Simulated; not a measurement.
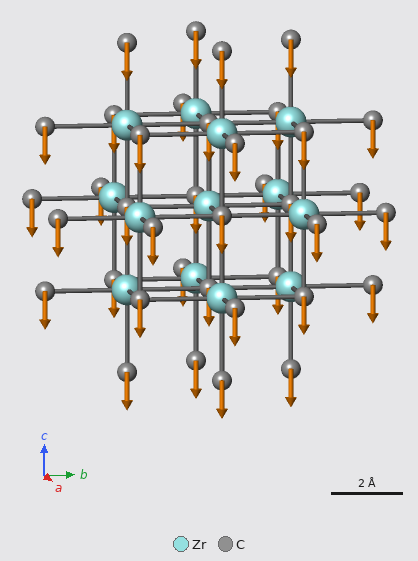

Solid ZrC (Fm-3m): the whole C sublattice is shifted rigidly, towards the nearest copy of atom 1 (Zr) at 2.350 Å, all else fixed. The picture shows the reference cell. The orange arrows give the direction of positive displacement. A ball-and-stick model of the conventional cell (4 times the calculation's cell), seen along the a axis, with a slight tilt. Lengths and directions refer to the drawn axes.

Computed with DFT PBEsol, scalar-relativistic, plane waves, PAW. Set-up: plane-wave cutoff 420 eV; k-point mesh 18 × 18 × 18; occupations gaussian; smearing width 0.15 eV; no spin polarisation. Energies (free energies at the smearing named) are counted from the cell as listed in its source, which wasn't relaxed.

Input file:
```yaml
crystal:
  lattice:
    - [0.0, 2.35021, 2.35021]
    - [2.35021, 0.0, 2.35021]
    - [2.35021, 2.35021, 0.0]
  atoms:
    - { symbol: Zr, position: [0.5, 0.5, 0.5] }
    - { symbol: C, position: [0.0, 0.0, 0.0] }
basis:
  ecutwfc: 420
kpoints:
  mp_grid: { grid: [18, 18, 18] }
hamiltonian:
  xc: pbesol
scf:
  occupations: { method: gaussian, width: 0.15 }
output:
  forces: true
  stress: true
  eigenvalues: true
```

Run as
```bash
dft run input.yaml --threads 1 --pin off --max-ram 2560MiB --backend cpu --events-out ev --progress --plain --runs-dir out
```

Give the energy at each point (the displacement: −0.3000, −0.2250, −0.1500, −0.0750, 0.0000, 0.0375, 0.0750, 0.1125, 0.1500, 0.1875, 0.2250, 0.2625, 0.3000 Å).

Answer.
```
displacement (Å)  energy change (meV/cell)
         −0.3000                       358
         −0.2250                       185
         −0.1500                        78
         −0.0750                        19
          0.0000                         0
          0.0375                         5
          0.0750                        19
          0.1125                        44
          0.1500                        78
          0.1875                       124
          0.2250                       185
          0.2625                       262
          0.3000                       358
```

Points that are alike by symmetry were computed once.

The lowest computed point lies at the displacement 0.00 Å (0 meV/cell). A fit over the points gives a curvature at zero of about 6.9 eV/Å² per cell. The well is symmetric. At the highest point the shortest interatomic distance is 2.05 Å, against 2.35 Å in the reference. The distortion takes the space group from Fm-3m to I4mm.

As a plot (hollow markers are points alike by symmetry):

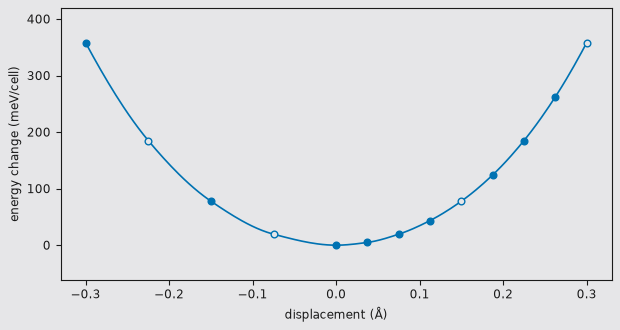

Timing: 9 of the runs behind this (PBEsol single point; inputs of 2 atoms) took 5.3 to 21 s of wall time each (median 21 s), on one thread of Arm Neoverse N1. The hosts were shared, and the program was a development build.
